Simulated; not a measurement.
# Zn$_{16}$Se$_{15}$ (charge +1): single-point calculation

The run: single-point calculation of Zn$_{16}$Se$_{15}$ (defect cell, 31 atoms in the cell, total charge +1). Method and program: DFT, PBE, plane waves, PAW.

The structure derives from a Materials Project entry. The run did not end well.

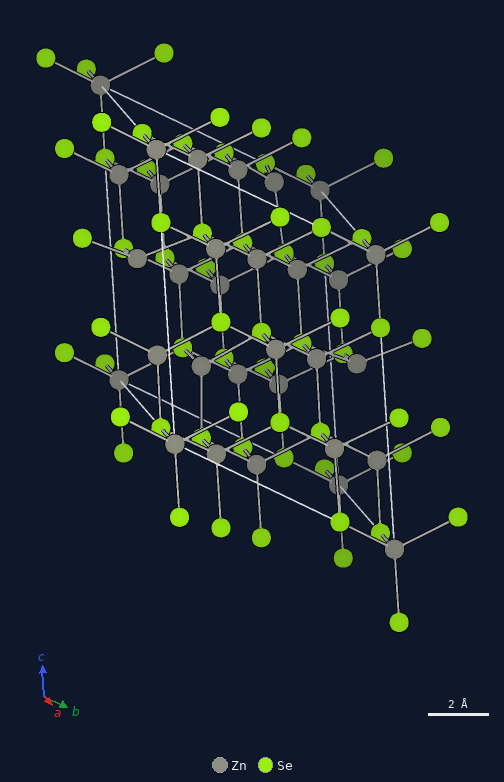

Figure 1. The input geometry (ball-and-stick view of the cell of the calculation, seen slightly off an axis; bonded neighbours outside the cell are drawn too). An atom can appear more than once, as a periodic image. Near neighbours in the periodic cell (some may lie outside the picture): Zn has 3 Se at 2.44 Å; Zn has 4 Se at 2.47 to 2.49 Å; Se has 4 Zn at 2.44 to 2.49 Å.

### Outcome

| quantity | value |
| --- | --- |
| outcome | stopped at the time limit |
| hardware | 4 threads of Intel Xeon @ 2.50GHz (Skylake/Cascade Lake), 189 GiB of memory available, shared host |
| wall time | 6.7 min (CPU time 25 min) |
| peak memory | 3.8 GiB |

### Diagnosis

This input holds a deliberate fault: mixing far too strong (`scf.mixing`). Undamped mixing lets the charge slosh. The run was cut off by its time limit, so the output is incomplete.

### Input
```yaml
crystal:
  lattice:
    - [-5.7317611754, 5.7317611754, -5.7317611754]
    - [5.7317611754, -5.7317611754, -5.7317611754]
    - [-5.7317611754, -5.7317611754, 5.7317611754]
  atoms:
    - { symbol: Zn, position: [0.5, 0.2688704686, 0.25], spin: 0.25 }
    - { symbol: Zn, position: [0.2506919721, 0.2518926131, 0.5018926131] }
    - { symbol: Zn, position: [0.001200641, 0.2493080279, 0.751200641] }
    - { symbol: Zn, position: [0.7688704686, 0.0, 0.25], spin: 0.25 }
    - { symbol: Zn, position: [0.7518926131, 0.2518926131, 0.0006919721] }
    - { symbol: Zn, position: [0.5, 0.0, 0.5188704686], spin: 0.25 }
    - { symbol: Zn, position: [0.2481073869, 0.0, 0.748799359] }
    - { symbol: Zn, position: [-0.001200641, 0.7481073869, 0.25] }
    - { symbol: Zn, position: [0.998799359, 1.0, 0.9981073869] }
    - { symbol: Zn, position: [0.7518926131, 0.7506919721, 0.5018926131] }
    - { symbol: Zn, position: [0.5, 0.7481073869, 0.748799359] }
    - { symbol: Zn, position: [0.2481073869, 0.498799359, 0.25] }
    - { symbol: Zn, position: [0.2311295314, 0.7311295314, -0.0188704686], spin: 0.25 }
    - { symbol: Zn, position: [0.001200641, 0.501200641, 0.4993080279] }
    - { symbol: Zn, position: [0.7493080279, 0.501200641, 0.751200641] }
    - { symbol: Zn, position: [0.5, 0.498799359, -0.0018926131] }
    - { symbol: Se, position: [0.2479843362, 0.0, 0.4980856002] }
    - { symbol: Se, position: [0.0, 0.0, 0.75] }
    - { symbol: Se, position: [0.7480856002, 0.7479843362, 0.25] }
    - { symbol: Se, position: [0.7480856002, 0.0, -0.0020156638] }
    - { symbol: Se, position: [0.5, 0.7479843362, 0.4980856002] }
    - { symbol: Se, position: [0.2519143998, 0.7519143998, 0.749898736] }
    - { symbol: Se, position: [0.0, 0.5, 0.25] }
    - { symbol: Se, position: [-0.000101264, 0.7519143998, 0.0019143998] }
    - { symbol: Se, position: [0.7520156638, 0.500101264, 0.5020156638] }
    - { symbol: Se, position: [0.5, 0.5, 0.75] }
    - { symbol: Se, position: [0.2479843362, 0.2480856002, 0.25] }
    - { symbol: Se, position: [0.2519143998, 0.499898736, 0.0019143998] }
    - { symbol: Se, position: [0.000101264, 0.2520156638, 0.5020156638] }
    - { symbol: Se, position: [0.7520156638, 0.2520156638, 0.750101264] }
    - { symbol: Se, position: [0.5, 0.2480856002, -0.0020156638] }
  host:
    lattice:
      - [0.0, 2.8658805877, 2.8658805877]
      - [2.8658805877, 0.0, 2.8658805877]
      - [2.8658805877, 2.8658805877, 0.0]
    atoms:
      - { symbol: Zn, position: [0.0, 0.0, 0.0] }
      - { symbol: Se, position: [0.75, 0.75, 0.75] }
total_charge: 1
basis:
  ecutwfc: 420
  xc_grid: 2
kpoints:
  mp_grid: { grid: [2, 2, 2], shift: [0.5, 0.5, 0.5] }
hamiltonian:
  xc: pbe
scf:
  occupations: { method: gaussian, width: 0.01 }
  mixing: { algorithm: anderson, beta: 0.95, ndim: 1, preconditioner: none }
  max_iter: 60
output:
  forces: true
  eigenvalues: true
magnetization:
  spin_polarized: true
```

Run as:
```bash
dft run input.yaml --threads 4 --pin off --max-ram 10240MiB --backend cpu --events-out ev --progress --plain --runs-dir out
```

### Output
```
Engine: dft, x86_64-unknown-linux-gnu
Pseudopotentials: kind: paw
Pseudopotential: Zn, paw, valence charge 12, recommended cutoff 420 eV (normal), Zn.paw
Pseudopotential: Se, paw, valence charge 16, recommended cutoff 420 eV (normal), Se.paw
Functional definition: PBE
  parameter kappa = 0.804
  parameter beta = 0.06672455060314922
  exchange = pbe_x(kappa = kappa, mu = beta*pi^2/3)
  correlation = pbe_c(beta = beta)
Crystal: 31 atoms, lattice volume = 753.224 Å³
Basis set: ecut = 420 eV, 14771 PW (Γ), exchange–correlation on 144×144×144 points (8 copies of the dense FFT grid, shifted against one another)
Bands: 260, of which v1, the nominal top of the filled ones, is band 216 counted from 1 (215 counted from 0)
Symmetry: 24 space group operations
Space group: I-43m (ITA 217), of the structure as read, at distance tolerance 9.1e-5 Å
Magnetic group: BNS 217.78 (UNI 1580), of the structure as read, at distance tolerance 9.1e-5 Å
k-points: 2 of 8 (time reversal used)
Non-local potential: Zn, projectors of the file, l = 0: 2, l = 1: 2, l = 2: 3, l = 3: 1
Non-local potential: Se, projectors of the file, l = 0: 2, l = 1: 2, l = 2: 3, l = 3: 1
PAW form: soft (Blöchl's): semilocal exchange-correlation on the pseudo side does not see the compensation charge
PAW one-centre angular grid: Zn, 590 points (default); XC on 64 Gauss nodes
PAW one-centre angular grid: Se, 590 points (default); XC on 64 Gauss nodes
Initial density: superposition of atomic densities (chi_scale 0.1, normalization cell, long waves kept (reshape's long-wave potential 0.12 eV rms))
Starting moments: Σ|m| = 1 μB on 4 of 31 sites
Initial wavefunctions: pseudopotential atomic-orbital guess
Functional: x = pbe(κ = 0.804, μ = 0.2195149727645171), c = pbe(β = 0.06672455060314922)
SCF iter   1: F=—  HF=-135172.620151 eV  |F-HF|=—  |Δ(HF+E_count)|=         —  Δρ=3.47e-2 (↑2.75e-2 ↓3.47e-2)  dr2=1.69e1  dr2_m=4.69e-1  M=0.500 μB ∫|m|=0.507 μB  β_m=0.95  ethr=3.10e-3  ⟨swp⟩=6.0  Hψ=4066  notcnv=0
SCF iter   2: F=—  HF=-135183.676542 eV  |F-HF|=—  |Δ(HF+E_count)|=    1.11e1  Δρ=4.55e-2 (↑4.55e-2 ↓4.49e-2)  dr2=4.36e1  dr2_m=3.62e-3  M=0.516 μB ∫|m|=0.533 μB  β_m=0.95  ethr=3.10e-3  ⟨swp⟩=3.0  Hψ=2127  notcnv=0  defer=152
SCF iter   3: F=—  HF=-135255.171081 eV  |F-HF|=—  |Δ(HF+E_count)|=    7.15e1  Δρ=7.88e-2 (↑7.87e-2 ↓7.88e-2)  dr2=1.42e2  dr2_m=2.45e-4  M=0.500 μB ∫|m|=0.514 μB  β_m=0.95  ethr=3.10e-3  ⟨swp⟩=5.0  Hψ=3312  notcnv=0  defer=152
SCF iter   4: F=—  HF=-135741.241049 eV  |F-HF|=—  |Δ(HF+E_count)|=    4.86e2  Δρ=5.20e-1 (↑5.20e-1 ↓5.20e-1)  dr2=6.80e3  dr2_m=2.91e-3  M=0.095 μB ∫|m|=0.270 μB  β_m=0.95  ethr=3.10e-3  ⟨swp⟩=11.0  Hψ=4749  notcnv=0  defer=169
SCF iter   5: F=—  HF=-154328.502675 eV  |F-HF|=—  |Δ(HF+E_count)|=    1.86e4  Δρ=1.37e0 (↑1.37e0 ↓1.37e0)  dr2=9.19e4  dr2_m=3.44e-3  M=0.002 μB ∫|m|=0.195 μB  β_m=0.95  ethr=3.10e-3  ⟨swp⟩=23.5  Hψ=27339  notcnv=0  defer=143
SCF iter   6: F=—  HF=-246121.758180 eV  |F-HF|=—  |Δ(HF+E_count)|=    9.18e4  Δρ=2.02e0 (↑2.02e0 ↓2.02e0)  dr2=2.37e5  dr2_m=2.49e-2  M=-0.791 μB ∫|m|=0.895 μB  β_m=0.95  ethr=3.10e-3  ⟨swp⟩=46.0  Hψ=49910  notcnv=187  defer=144
SCF iter   7: F=—  HF=-280565.744264 eV  |F-HF|=—  |Δ(HF+E_count)|=    3.44e4  Δρ=1.99e0 (↑1.99e0 ↓1.99e0)  dr2=2.04e5  dr2_m=7.19e-2  M=-0.389 μB ∫|m|=0.680 μB  β_m=0.95  ethr=3.10e-3  ⟨swp⟩=46.0  Hψ=48462  notcnv=51  defer=174
SCF iter   8: F=—  HF=-220485.549751 eV  |F-HF|=—  |Δ(HF+E_count)|=    6.01e4  Δρ=1.94e0 (↑1.94e0 ↓1.94e0)  dr2=1.87e5  dr2_m=2.08e-1  M=-2.000 μB ∫|m|=2.019 μB  β_m=0.95  ethr=3.10e-3  ⟨swp⟩=46.0  Hψ=39736  notcnv=131  defer=175
SCF iter   9: F=—  HF=-264652.341371 eV  |F-HF|=—  |Δ(HF+E_count)|=    4.42e4  Δρ=2.00e0 (↑2.00e0 ↓2.00e0)  dr2=2.02e5  dr2_m=4.05e-1  M=-0.720 μB ∫|m|=2.238 μB  β_m=1.00  ethr=3.10e-3  ⟨swp⟩=46.0  Hψ=52282  notcnv=292  defer=175
```

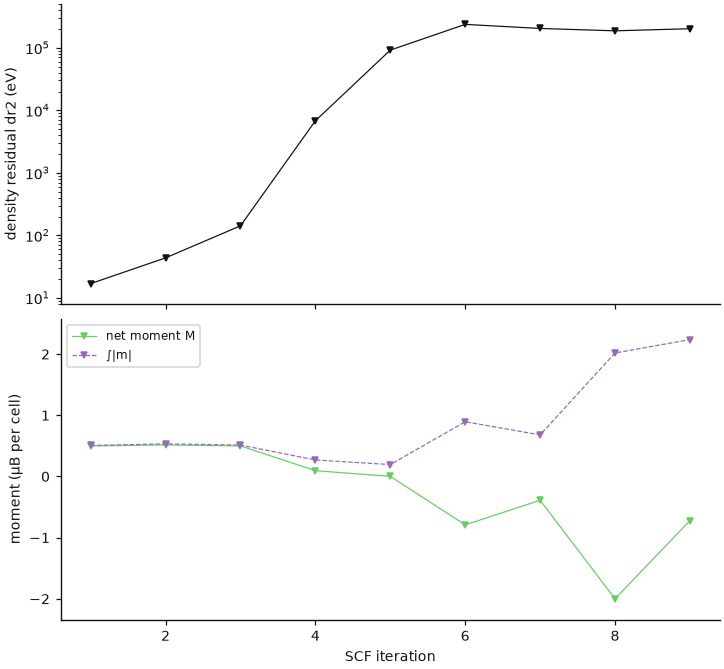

Figure 2. Convergence of the self-consistent field: density residual dr2 and magnetic moment against the SCF iteration. The run ended after 9 iterations. The net moment doesn't settle. Over the last steps it still swings between −2.0 and −0.4 μB per cell.

```
Error: SIGTERM received: cancelled by the caller after 9 completed SCF iterations
```
